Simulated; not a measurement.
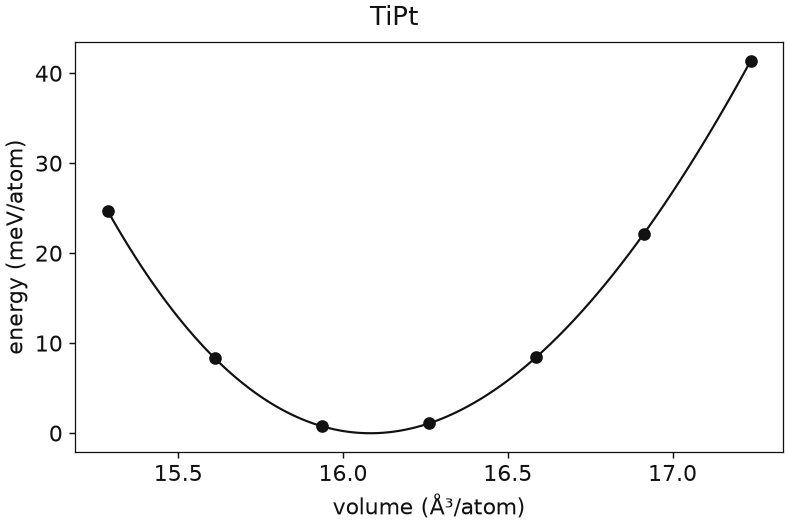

The figure shows the energy against volume for TiPt, space group Pm-3m (No. 221).

Starting cell:
```
CELL_PARAMETERS angstrom
3.19200 0.00000 0.00000
0.00000 3.19200 0.00000
0.00000 0.00000 3.19200
ATOMIC_POSITIONS crystal
Pt 0.00000 0.00000 0.00000
Ti 0.50000 0.50000 0.50000
```

Method: all-electron LAPW DFT, no spin polarisation; energies at scaled volumes of the given cell, shape and fractions fixed, counted from the fit's minimum, third-order Birch-Murnaghan fit. Level: PBE.

k mesh 8×8×8; occupations Fermi–Dirac; smearing width 0.05 eV; potentials all electron LAPW, scalar relativistic; program settings basis error eV/atom 0.0005.

This calculation gives: equilibrium volume 16.08 Å³/atom and bulk modulus 182 GPa.

Now Pt is replaced by Au on all its sites, which gives TiAu in the same structure. Predict the effect.

The equilibrium volume rises from 16.08 to 17.37 Å³/atom (+8.0 %) and the bulk modulus falls from 182 to 141 GPa (−23 %).

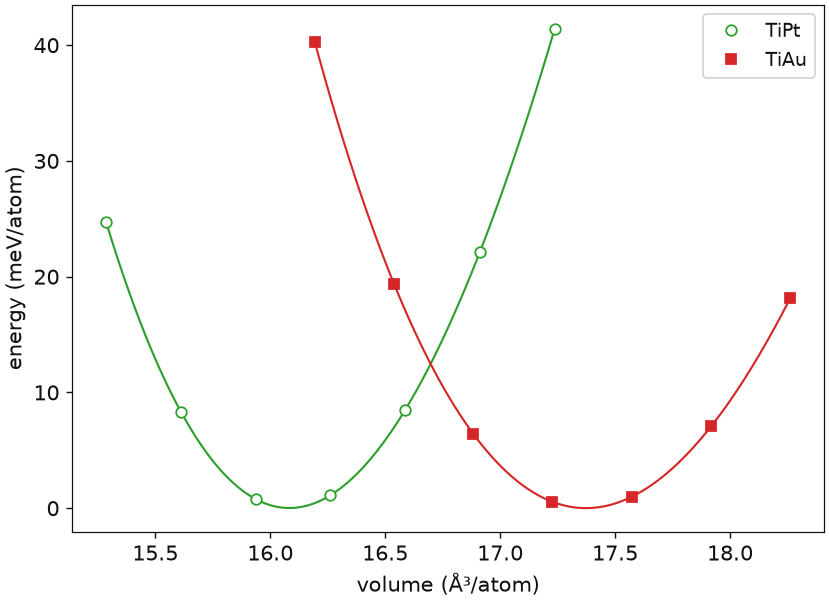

The two results together.

For both, limits of the calculation: spin-orbit coupling left out, heavy elements.

V0 and the bulk modulus come from third-order Birch–Murnaghan fits.

Timing: of two timed runs behind this (PBE equation of state; inputs of 2 atoms), the shorter took 3.2 min of wall time and the longer 3.8 min, on one thread of Intel Xeon at 2.5 GHz (Skylake/Cascade Lake). The hosts were shared, so the times are rough. The program was a development build.
